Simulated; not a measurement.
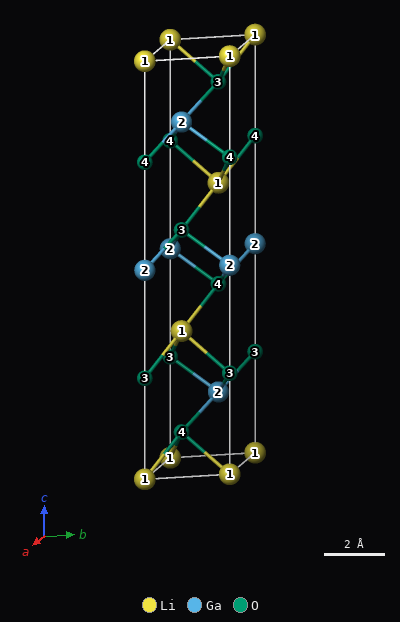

Fig. 1: The structure (ball-and-stick view of the cell 3 times as large as that of the calculation, set on its symmetry axes, seen slightly off an axis; atoms are numbered from 1 in the order of the input). Near neighbours in the crystal (not all of them lie inside the picture): Li has 6 O at 2.14 Å; Ga has 6 O at 2.00 Å; O has 3 Ga at 2.00 Å and 3 Li at 2.14 Å.

Single-point calculation of LiGaO₂

- system: LiGaO₂ (R-3m, 4 atoms in the cell)
- method: DFT PBE, scalar-relativistic, plane waves, PAW, no spin polarisation

The structure derives from an entry of the Crystallography Open Database. Figures and captions count atoms from 1; the log counts them from 0 in places.

**Input file**
```yaml
crystal:
  lattice:
    - [1.45565, 0.8404199193, 4.822]
    - [-1.45565, 0.8404199193, 4.822]
    - [0.0, -1.6808398387, 4.822]
  atoms:
    - { symbol: Li, position: [0.0, 0.0, 0.0] }
    - { symbol: Ga, position: [0.5, 0.5, 0.5] }
    - { symbol: O, position: [0.2417, 0.2417, 0.2417] }
    - { symbol: O, position: [0.7583, 0.7583, 0.7583] }
basis:
  ecutwfc: 420
  fft_grid_basis: typed
kpoints:
  mp_grid: { grid: [12, 12, 12] }
hamiltonian:
  xc: pbe
scf:
  occupations: { method: gaussian, width: 0.05 }
output:
  forces: true
  stress: true
  eigenvalues: true
  bader: true
  write_density: true
  volumetric_format: npy
  elf: true
```

Run on 1 thread of Intel Xeon (Granite Rapids), 128 GiB of memory available, shared host.

Launch command:
```bash
dft run input.yaml --threads 1 --pin off --max-ram 2560MiB --backend cpu --events-out ev --progress --plain --runs-dir out
```

**What the program printed**
```
Engine: dft, x86_64-unknown-linux-gnu
Pseudopotentials: kind: paw
Pseudopotential: Li, paw, valence charge 3, recommended cutoff 420 eV (normal), Li.paw
Pseudopotential: Ga, paw, valence charge 13, recommended cutoff 420 eV (normal), Ga.paw
Pseudopotential: O, paw, valence charge 6, recommended cutoff 420 eV (normal), O.paw
Functional definition: PBE
  parameter kappa = 0.804
  parameter beta = 0.06672455060314922
  exchange = pbe_x(kappa = kappa, mu = beta*pi^2/3)
  correlation = pbe_c(beta = beta)
Crystal: 4 atoms, lattice volume = 35.394 Å³
Basis set: ecut = 420 eV, 677 PW (Γ), exchange–correlation on 72×72×72 points (8 copies of the dense FFT grid, shifted against one another)
Bands: 18, of which v1, the nominal top of the filled ones, is band 14 counted from 1 (13 counted from 0)
Symmetry: 12 space group operations
Space group: R-3m (ITA 166), of the structure as read, at distance tolerance 3.3e-5 Å
k-points: 189 of 1728
Non-local potential: Li, projectors of the file, l = 0: 3, l = 1: 2, l = 2: 1
Non-local potential: Ga, projectors of the file, l = 0: 2, l = 1: 2, l = 2: 3, l = 3: 1
Non-local potential: O, projectors of the file, l = 0: 2, l = 1: 2, l = 2: 1
PAW form: soft (Blöchl's): semilocal exchange-correlation on the pseudo side does not see the compensation charge
PAW one-centre angular grid: Li, 110 points (default); XC on 64 Gauss nodes
PAW one-centre angular grid: Ga, 590 points (default); XC on 64 Gauss nodes
PAW one-centre angular grid: O, 110 points (default); XC on 64 Gauss nodes
Initial density: superposition of atomic densities (neutral atoms: chi_scale 0, normalization atom), corrected by the library's trained network
Initial wavefunctions: pseudopotential atomic-orbital guess
Functional: x = pbe(κ = 0.804, μ = 0.2195149727645171), c = pbe(β = 0.06672455060314922)
SCF iter   1: F=—  HF=-5125.405857 eV  |F-HF|=—  |Δ(HF+E_count)|=         —  Δρ=1.43e-3  dr2=5.61e-4  ethr=1.77e-3  ⟨swp⟩=5.2  Hψ=15727  notcnv=0
preconditioner: auto → none  [insulator: Δε(μ)=4.097 eV  Ē_g=18.327 eV  σ=0.050 eV  W_gap=1.00  n_scr=10 (ndim 8)  ℏωp=31.8 eV  f_vac=0.000  D(μ)=0.00/eV (n_scr^D=0)  ε∞_Penn≈4.0]
SCF iter   2: F=—  HF=-5125.405979 eV  |F-HF|=—  |Δ(HF+E_count)|=   1.22e-4  Δρ=5.67e-4  dr2=4.46e-5  ethr=2.01e-6  ⟨swp⟩=2.0  Hψ=6298  notcnv=0
SCF iter   3: F=—  HF=-5125.406058 eV  |F-HF|=—  |Δ(HF+E_count)|=   7.94e-5  Δρ=1.50e-4  dr2=1.93e-6  ethr=1.59e-7  ⟨swp⟩=2.0  Hψ=4569  notcnv=0
iter 4 did not close the SCF: its close was put off for the readings that it lacked (scf_convergence_deferred on its scf_iter line)
SCF iter   4: F=-5125.406067 eV  HF=-5125.406067 eV  |F-HF|=4.72e-8  |Δ(HF+E_count)|=   8.98e-6  Δρ=2.03e-5  dr2=7.90e-8  ethr=6.91e-9  ⟨swp⟩=2.0  Hψ=5824  notcnv=0
iter 5 did not close the SCF: its close was put off for the readings that it lacked (scf_convergence_deferred on its scf_iter line)
SCF iter   5: F=-5125.406067 eV  HF=-5125.406067 eV  |F-HF|=3.75e-9  |Δ(HF+E_count)|=   1.95e-8  Δρ=5.38e-6  dr2=5.77e-9  ethr=2.82e-10  ⟨swp⟩=2.0  Hψ=5742  notcnv=0
SCF iter   6: F=-5125.406067 eV  HF=-5125.406067 eV  |F-HF|=9.74e-10  |Δ(HF+E_count)|=   1.41e-9  Δρ=1.83e-6  dr2=4.08e-10  ethr=2.06e-11  ⟨swp⟩=2.0  Hψ=10590  notcnv=0
SCF 1 converged in 6 iterations: F = -5125.406067 eV  dr2 = 4.08e-10
  greatest PAW one-centre occupation: 1.000 electrons in one spin orbital (limit 2), on the Li atom at site 0 (counted from 0), in its partial waves of l = 0
SCF converged after 6 iterations
Free energy (F): -5125.406067 eV
Harris-Foulkes:  -5125.406067 eV  (|F-HF|=9.74e-10)
Internal energy: -5125.406067 eV  (E = F + TS)
E sigma→0 (E₀):  -5125.406067 eV
Fermi energy:    9.485059 eV
--- Per-component energies (eV) ---
  E_band       = -94.200159
  E_kinetic    = 492.613698
  E_local      = -2722.998318  (includes V_loc(G=0)·N_el)
  E_nonlocal   = 496.655321
  E_hartree    = 1206.765433
  E_xc         = -227.756676
  E_vxc        = -261.207911  (∫ρ·V_xc dr)
  E_paw        = -2336.409186  (= ΣΔE_a)
  E_vpaw       = -512.798509  (= ΣTr[D̂ρ^β])
  E_aug_tail   = 0.004678  (compensation charges beyond the density's cutoff)
  E_ewald      = -2034.281018
  E_smearing   = -0.000000  (= −TS)
  E_closure    = -0.000000  (closes the sum)
  Σ components = -5125.406067   (vs F -5125.406067, Δ=0.00e0)
--- Forces (eV/Å), atoms counted from 1 ---
  atom   1  Li    -0.00000000     0.00000000     0.00000000
  atom   2  Ga     0.00000000     0.00000000    -0.00000000
  atom   3  O      0.00000000    -0.00000000     0.29016167
  atom   4  O      0.00000000     0.00000000    -0.29016167
  max |Σ_I F_I| component: 5.55e-17 eV/Å
--- Stress (GPa, compression-positive) ---
        6.581560       0.000000       0.000000
        0.000000       6.581560       0.000000
        0.000000       0.000000       5.085858
  P = ⅓ Tr σ = 6.0830 GPa (60.830 kbar)
--- Band table (eV; the first three rows and the last of 189) ---
  k-point 0: bands = ["-35.3698", "-10.9094", "-9.0281", "-5.0578", "-5.0578", "-5.0006", "-4.7637", "-4.7637", "2.6411", "7.0429", "7.0429", "7.1999", "7.2579", "7.2579", "11.5371", "14.4649", "20.3154", "21.0499"]
  k-point 1: bands = ["-35.3681", "-10.8256", "-9.0331", "-5.0389", "-5.0224", "-4.9839", "-4.7671", "-4.7546", "2.6751", "6.5159", "6.8802", "6.9311", "7.2446", "7.2854", "11.9550", "14.8865", "20.0466", "20.7629"]
  k-point 2: bands = ["-35.3635", "-10.5861", "-9.0477", "-4.9913", "-4.9790", "-4.9211", "-4.7714", "-4.6879", "2.7577", "5.4325", "6.2251", "6.5442", "7.1947", "7.2617", "12.8721", "15.8472", "19.2219", "20.3503"]
  k-point 188: bands = ["-35.3697", "-10.7945", "-9.2306", "-5.0573", "-5.0573", "-4.9741", "-4.7636", "-4.7636", "3.5588", "5.6775", "6.9652", "6.9652", "7.3195", "7.3195", "12.6377", "14.8290", "20.0869", "21.8188"]
--- Bader charges: 4 sites ---
  site symbol  charge [e]  shift [e]
     0     Li      0.8932     0.0007
     1     Ga      1.8575     0.0111
     2      O     -1.3754     0.0059
     3      O     -1.3754     0.0059
  estimated error of the sums over rays = 2.6e-4 e
```

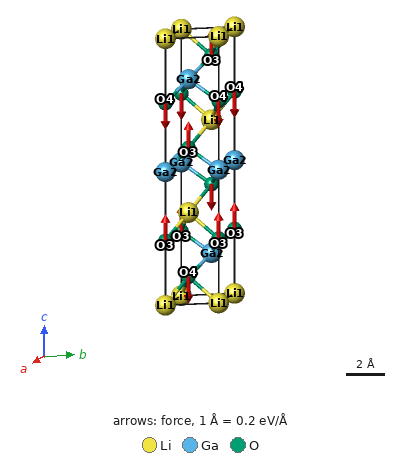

Fig. 2: Forces on the atoms as red arrows (ball-and-stick view of the cell 3 times as large as that of the calculation, set on its symmetry axes, seen slightly off an axis; atoms are numbered from 1 in the order of the input). The largest act on O3, O4 (0.29 eV/Å). The geometry is not a stationary point of this energy.

**Key numbers**

| quantity | value |
| --- | --- |
| outcome | converged |
| space group (tolerance 0.01 Å) | R-3m (166) |
| electrons treated | 28 |
| free energy | −5125.4061 eV |
| Fermi energy | 9.485 eV |
| gap on the k-point mesh | 4.11 eV |
| pressure | 6.08 GPa |
| largest force (length of the vector) | 0.290 eV/Å |
| wall time | 34 s |
| peak memory | 0.47 GiB |

**Remarks**

The cell is under a pressure of 6.1 GPa at this level, so it is not at its equilibrium volume.
